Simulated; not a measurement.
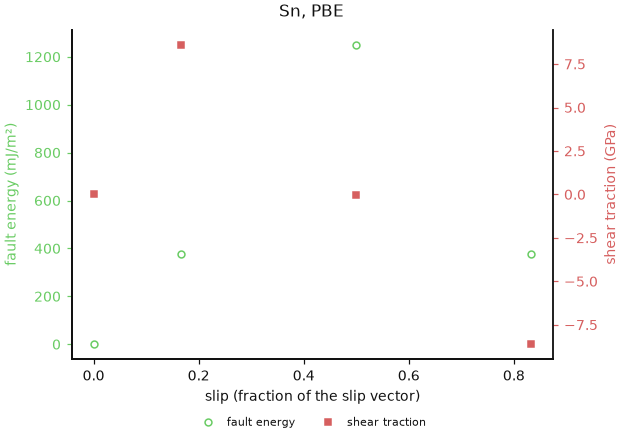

The plot gives the computed fault energy and shear traction against slip for Sn, space group I4_1/amd (No. 141).

Starting cell:
```yaml
crystal:
  lattice:
    - [0.00000, 0.00000, -3.23269]
    - [-2.96432, -2.96432, -1.61635]
    - [-11.85727, 11.85727, 0.00000]
  atoms:
    - { symbol: Sn, position: [0.50000, 0.50000, 0.31250] }
    - { symbol: Sn, position: [0.00000, 0.50000, 0.06250] }
    - { symbol: Sn, position: [0.50000, 0.50000, 0.81250] }
    - { symbol: Sn, position: [0.00000, 0.50000, 0.56250] }
    - { symbol: Sn, position: [0.00000, 0.00000, 0.43750] }
    - { symbol: Sn, position: [0.50000, 0.00000, 0.18750] }
    - { symbol: Sn, position: [0.00000, 0.00000, 0.93750] }
    - { symbol: Sn, position: [0.50000, 0.00000, 0.68750] }
```

How it was computed, with an electronic-structure code: rigid slide of a crystal across a plane by tilting cell vector c, one fault a cell, unrelaxed, by plane-wave density functional theory with PAW datasets, free energies less that of the undisturbed cell; scalar-relativistic. Level: PBE, no spin polarisation.

- wave cutoff: 420 eV
- k mesh: 19×14×4
- occupations: Gaussian
- smearing width: 0.15 eV
- k shift: (0, 0, 0) (mesh steps)
- start: relaxed
- height of the cut: 0 (fraction of cell vector c)
- slip vector: (1, -1) (multiples of cell vectors a and b)

The points at slip 0.6667 and 0.8333 follow from computed ones by symmetry.

The points at slip 0.0833, 0.3333 and 0.6667 are left out of the plot. What values does the calculation give there?

```csv
slip (fraction of the slip vector),fault energy (mJ/m²),shear traction (GPa)
0.0833,104.0,5.37
0.3333,1009.0,6.59
0.6667,1009.0,-6.59
```

Run times: 5 of the runs behind this (PBE single point; inputs of 8 atoms) took 2.5 to 4.6 min of wall time each (median 3.4 min), on 2 threads of Arm Neoverse V1. Launch command: `dft run input.yaml --threads 2 --pin off --max-ram 5120MiB --backend cpu --events-out ev --progress --plain --runs-dir out`. The hosts were shared, and the program was a development build.
